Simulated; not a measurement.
MoP

The calculation's input:

```
crystal:
  lattice:
    - [3.223, 0.0, 0.0]
    - [-1.6115, 2.7911998764, 0.0]
    - [0.0, 0.0, 3.191]
  atoms:
    - { symbol: Mo, position: [0.0, 0.0, 0.0] }
    - { symbol: P, position: [0.3333333333, 0.6666666667, 0.5] }
hamiltonian:
  xc: { exchange: pbe, correlation: pbe, exx: { coeff: 0.25, omega: 0.3 } }
  pseudopotentials: { kind: paw }
kpoints:
  mp_grid: { grid: [5, 5, 4] }
  band_path:
    path:
      - [[0.0, 0.0, 0.0], [0.5, 0.0, 0.0], [0.3333333333, 0.3333333333, 0.0], [0.0, 0.0, 0.0], [0.0, 0.0, 0.5], [0.5, 0.0, 0.5], [0.3333333333, 0.3333333333, 0.5], [0.0, 0.0, 0.5]]
      - [[0.5, 0.0, 0.5], [0.5, 0.0, 0.0]]
      - [[0.3333333333, 0.3333333333, 0.0], [0.3333333333, 0.3333333333, 0.5]]
    npoints: 4
scf:
  occupations: { method: fermi_dirac, width: 0.05 }
  n_extra_bands: 6
output:
  forces: true
  stress: true
  eigenvalues: true
  fatbands: false
  write_density: true
  write_potential: true
  elf: true
  volumetric_format: npy
```

Launched as:

```sh
dft run input.yaml --threads 2 --pin off --max-ram 5632MiB --backend cpu --events-out ev --progress --plain --runs-dir out
```

Below, planes, directions and counts refer to the conventional cell (a = 3.22 Å, b = 3.22 Å, c = 3.19 Å, α = 90.00°, β = 90.00°, γ = 120.00°).

Space group P-6m2; computed pressure about −4 GPa in this cell.

Level of theory: Kohn-Sham DFT of a periodic cell, HSE03, built-in PAW.

The density is the valence pseudo-density of a PAW calculation; it isn't the true density close to the nuclei.

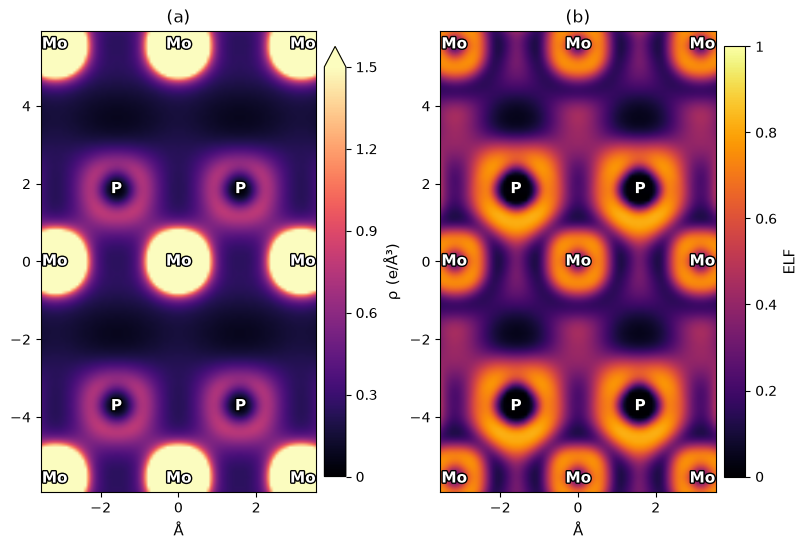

Figure 1. (a) valence charge density (pseudo); (b) ELF on the (110) plane of the conventional cell.

Read the bonding off the picture.

The section cuts through Mo and P sites.
Mo–P (2.45 Å): ρ is about 0.55 e/Å³ halfway; the ELF peaks at about 0.80 in the valence shell of P, 0.8 Å from its nucleus, and is about 0.45 at the midpoint.
Between the atoms the lowest density in this plane is 0.09 e/Å³.
The features right at Mo lie inside the PAW spheres, where the map follows smoothed inner orbitals and isn't to be read closely.

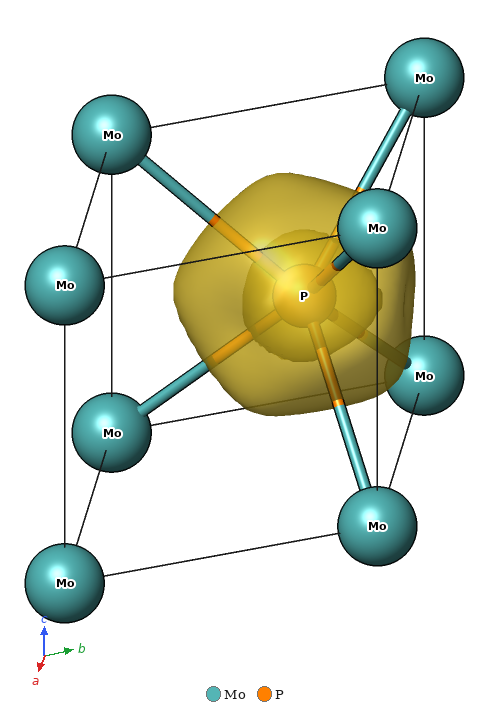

Figure 2. Isosurface of the electron localisation function at 0.6 (yellow), seen at an oblique angle. Core shells and regions of very low density are left out. Sticks mark near contacts.

What do the ELF domains correspond to?

The ELF exceeds this value in one region wrapped around P (its valence shell), counted in one cell of 2 atoms. Any copies at cell faces, edges or corners count once.

Does the calculation give a band gap?

It is metallic or semimetallic at this level of theory: no gap opens.

Time and hardware: the HSE03 band structure behind this (2 atoms in its input) needed 1.8 min on 2 threads of Intel Xeon at 2.7 GHz, with a peak memory of 0.67 GiB. The host was shared, and the program was a development build.
